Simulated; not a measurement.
System: BeS (space group F-43m).

Method: plane-wave DFT, no spin polarisation; energies at scaled volumes of the given cell, shape and fractions fixed, counted from the fit's minimum, third-order Birch-Murnaghan fit. All runs: no spin polarisation.

k mesh 9×9×9; occupations Fermi–Dirac; smearing width 0.05 eV; potentials built-in PAW; wave cutoff 420 eV; density cutoff 1680 eV.

Predict the energy against volume, with one curve for each functional. The cases: PBEsol; PBE.

The fitted equilibrium volumes, smallest first, are PBEsol 14.155, PBE 14.492 Å³/atom. The fitted bulk moduli, smallest first, are PBE 92.9, PBEsol 97.2 GPa.

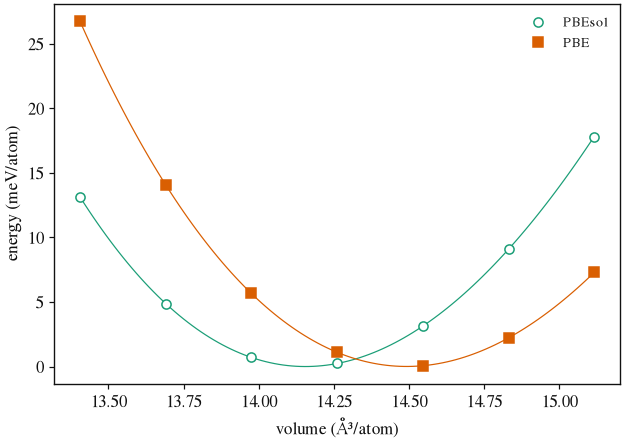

Run times: 16 timed runs behind this (inputs of 2 atoms) needed 0.87 to 8.1 s of wall time each (median 1.1 s), on one thread of Intel Xeon at 2.3 GHz. The hosts were shared, and the program was a development build.
